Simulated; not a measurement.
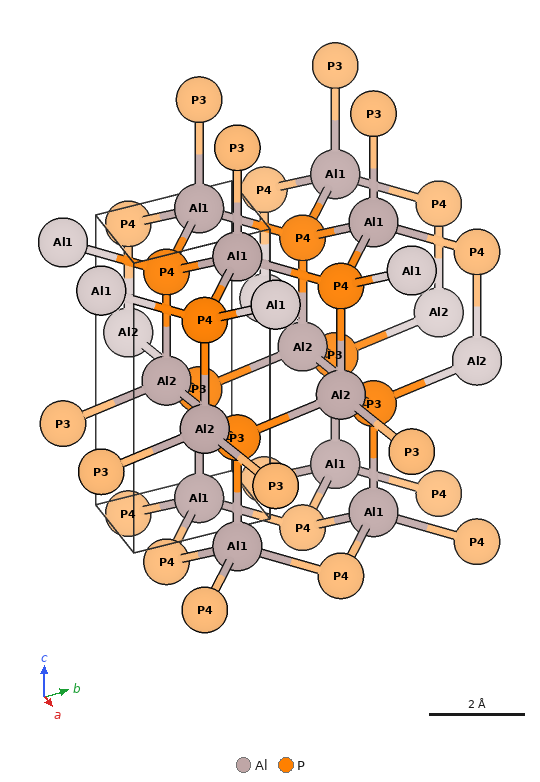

Fig. 1: The structure (ball-and-stick view of the cell of the calculation, repeated 2 × 2 × 1, seen slightly off an axis; neighbours outside the cell are drawn fainter; atoms are numbered from 1 in the order of the input).

## Mending a single-point calculation on AlP

System: AlP (Cm, 4 atoms in the cell).
Method of the first run: DFT, PBE, plane waves, PAW.

The structure derives from a Materials Project entry. Text and figures count atoms from 1; the logs count them from 0 in places.

## The input, the first run
```yaml
crystal:
  lattice:
    - [3.8876224214, 0.0, 0.0]
    - [-1.9438112107, 3.3667797772, 0.0126254242]
    - [0.0, 0.0239281591, 6.3808424297]
  atoms:
    - { symbol: Al, position: [0.3333333333, 0.6666666667, 4.68389e-05] }
    - { symbol: Al, position: [0.6666666667, 0.3333333333, 0.5000468389] }
    - { symbol: P, position: [0.3333333333, 0.6666666667, 0.3749531611] }
    - { symbol: P, position: [0.6666666667, 0.3333333333, 0.8749531611] }
basis:
  ecutwfc: 420
kpoints:
  mp_grid: { grid: [12, 12, 4] }
hamiltonian:
  xc: pbe
scf:
  occupations: { method: gaussian, width: 0.05 }
  max_iter: 75
output:
  forces: true
  eigenvalues: true
  stress: true
magnetization:
  spin_polarized: "yes please"
```

Command:
```bash
dft run input.yaml --threads 1 --pin off --max-ram 2560MiB --backend cpu --events-out ev --progress --plain --runs-dir out
```

Hardware: 1 thread of Intel Xeon (Sapphire Rapids), 32 GiB of memory available, shared host.

## Output (the first run)
```
Error: YAML parse error: error: line 25 column 19: invalid boolean (strict mode expects true/false)
  --> <input>:25:19
   |
23 |   stress: true
24 | magnetization:
25 |   spin_polarized: "yes please"
   |                   ^ invalid boolean (strict mode expects true/false)
```

Q: What went wrong, and how is the input to be mended?

A: This input holds a deliberate fault: a value of the wrong type (`magnetization.spin_polarized`). The program refused the input: “YAML parse error: error: line 25 column 19: invalid boolean (strict mode expects true/false) --> <input>:25:19 | 23 | stress: true 24 | magnetization: 25 | spin_polarized: "yes please" | ^ invalid boolean (strict mode expects true/false)”

A run of the same system that converges differs from this input as follows (lines with − go, lines with + come):
```diff
-  max_iter: 75
-magnetization:
-  spin_polarized: "yes please"
```

## Output, shortened to warnings, some set-up lines, iterations and results (the second run)
```
Basis set: ecut = 420 eV, 1659 PW (Γ), exchange–correlation on 54×54×90 points (8 copies of the dense FFT grid, shifted against one another)
Symmetry: 2 space group operations
k-points: 164 of 576 (time reversal used)
Initial density: superposition of atomic densities (neutral atoms: chi_scale 0, normalization atom), corrected by the library's trained network
[...]
SCF iter   1: F=—  HF=-2588.872630 eV  |F-HF|=—  |Δ(HF+E_count)|=         —  Δρ=1.19e-3  dr2=1.92e-3  ethr=1.77e-3  ⟨swp⟩=7.3  Hψ=15911  notcnv=0
SCF iter   2: F=—  HF=-2588.872251 eV  |F-HF|=—  |Δ(HF+E_count)|=   3.79e-4  Δρ=3.74e-4  dr2=7.71e-5  ethr=1.20e-5  ⟨swp⟩=2.7  Hψ=4793  notcnv=0
SCF iter   3: F=—  HF=-2588.872290 eV  |F-HF|=—  |Δ(HF+E_count)|=   3.93e-5  Δρ=1.72e-4  dr2=1.64e-5  ethr=4.82e-7  ⟨swp⟩=2.5  Hψ=3213  notcnv=0
SCF iter   4: F=—  HF=-2588.872323 eV  |F-HF|=—  |Δ(HF+E_count)|=   3.28e-5  Δρ=1.44e-5  dr2=1.27e-7  ethr=1.02e-7  ⟨swp⟩=2.0  Hψ=3141  notcnv=0
SCF iter   5: F=-2588.872323 eV  HF=-2588.872323 eV  |F-HF|=7.74e-9  |Δ(HF+E_count)|=   2.01e-7  Δρ=4.38e-6  dr2=2.88e-8  ethr=7.93e-10  ⟨swp⟩=2.1  Hψ=3352  notcnv=0
SCF iter   6: F=-2588.872323 eV  HF=-2588.872323 eV  |F-HF|=2.36e-8  |Δ(HF+E_count)|=   1.33e-8  Δρ=2.57e-6  dr2=2.80e-8  ethr=1.80e-10  ⟨swp⟩=4.0  Hψ=10872  notcnv=0
SCF 1 converged in 6 iterations: F = -2588.872323 eV  dr2 = 2.80e-8
SCF converged after 6 iterations
Free energy (F): -2588.872323 eV
Harris-Foulkes:  -2588.872323 eV  (|F-HF|=2.36e-8)
Internal energy: -2588.872323 eV  (E = F + TS)
E sigma→0 (E₀):  -2588.872323 eV
Fermi energy:    5.878464 eV
--- Per-component energies (eV) ---
  E_band       = 6.721015
  E_kinetic    = 186.284112
  E_local      = -169.422137  (includes V_loc(G=0)·N_el)
  E_nonlocal   = 88.848241
  E_hartree    = 51.521314
  E_xc         = -202.548602
  E_vxc        = -179.437742  (∫ρ·V_xc dr)
  E_paw        = -2073.662150  (= ΣΔE_a)
  E_vpaw       = -22.594077  (= ΣTr[D̂ρ^β])
  E_aug_tail   = 0.000002  (compensation charges beyond the density's cutoff)
  E_ewald      = -469.893103
  E_smearing   = -0.000000  (= −TS)
  E_closure    = 0.000000  (closes the sum)
  Σ components = -2588.872323   (vs F -2588.872323, Δ=0.00e0)
--- Forces (eV/Å), atoms counted from 1 ---
  atom   1  Al     0.00000000    -0.03806932     0.00064025
  atom   2  Al     0.00000000    -0.03714873     0.00076447
  atom   3  P      0.00000000     0.03700156    -0.00062151
  atom   4  P      0.00000000     0.03821538    -0.00080780
  max |Σ_I F_I| component: 2.46e-5 eV/Å
--- Stress (GPa, compression-positive) ---
        0.017513       0.000000       0.000000
        0.000000       0.018346      -0.356489
        0.000000      -0.356489       0.023428
  P = ⅓ Tr σ = 0.0198 GPa (0.198 kbar)
```

## The two runs side by side

| quantity | the first run | the second run |
| --- | --- | --- |
| outcome | refused | converged |
| free energy per atom (eV) | – | −647.2181 |
| gap on the mesh (eV) | – | 1.96 |
| pressure (GPa) | – | 0.02 |
| volume per atom (Å³) | – | 20.88 |
| largest force (eV/Å) | – | 0.038 |
| SCF iterations | – | 6 |
| irreducible k-points | – | 164 |
| plane waves at Γ | – | 1659 |
